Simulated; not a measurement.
System: ZnS, space group F-43m, 2 atoms in the cell.

```cif
data_structure
_symmetry_space_group_name_H-M 'P 1'
_symmetry_Int_Tables_number 1
_cell_length_a 3.8491
_cell_length_b 3.8491
_cell_length_c 3.8491
_cell_angle_alpha 60.000
_cell_angle_beta 60.000
_cell_angle_gamma 60.000
_cell_volume 40.32
loop_
_atom_site_label
_atom_site_type_symbol
_atom_site_fract_x
_atom_site_fract_y
_atom_site_fract_z
_atom_site_occupancy
Zn1 Zn 0.00000 0.00000 0.00000 1
S1 S 0.75000 0.75000 0.75000 1
```

Method: DFT PBE, scalar-relativistic, plane waves, PAW, no spin polarisation, 10×10×10 k mesh, 420 eV cutoff.

What does rigid-band transport give for the Seebeck coefficient?

At 300 K and 10¹⁹ cm⁻³ the Seebeck coefficient is 403 μV/K for holes and −105 μV/K for electrons; the larger size for holes shows the larger density-of-states mass of the valence band. At 300 K it goes from 600 to 67 μV/K for holes and from −270 to −10 μV/K for electrons between 10¹⁸ cm⁻³ and 10²¹ cm⁻³, so its size falls as carriers are added. At 10¹⁹ cm⁻³ the hole value goes from 403 to 546 μV/K on heating to 900 K. The largest power factor over τ is for p type at 10²¹ cm⁻³ and 900 K, about 8.8 × 10¹¹ W m⁻¹ K⁻² s⁻¹.

The bands are interpolated from a finite k mesh, so the values are approximate.

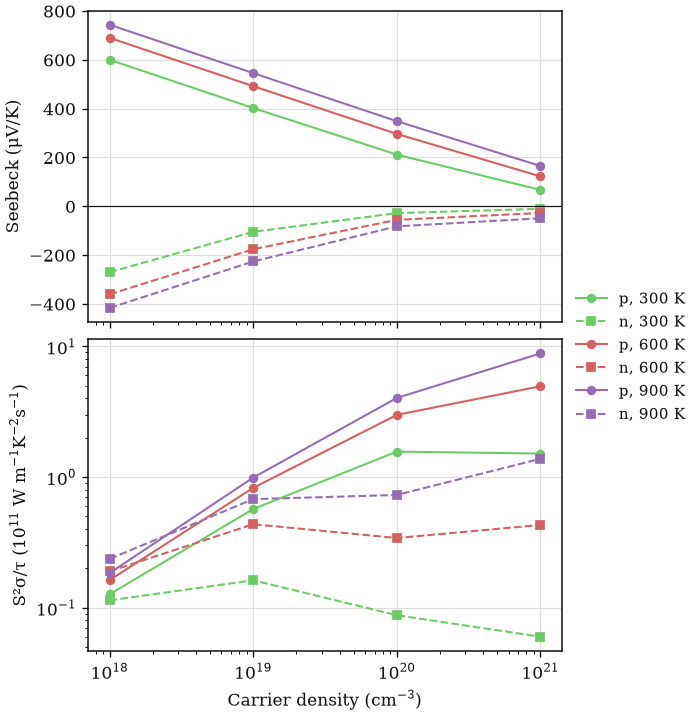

Seebeck coefficient and power factor over the relaxation time against doping (rigid bands, constant relaxation time).

Cost: the run behind this (2 atoms in its input, 2 SCF iterations) took 63 s of wall time on one thread of AMD EPYC 9R45 (Zen 5), with a peak memory of 0.88 GiB. The command was `dft run input.yaml --threads 1 --pin off --max-ram 3072MiB --backend cpu --events-out ev --progress --plain --runs-dir out`. The host was shared, so the time is rough. The program was a development build.
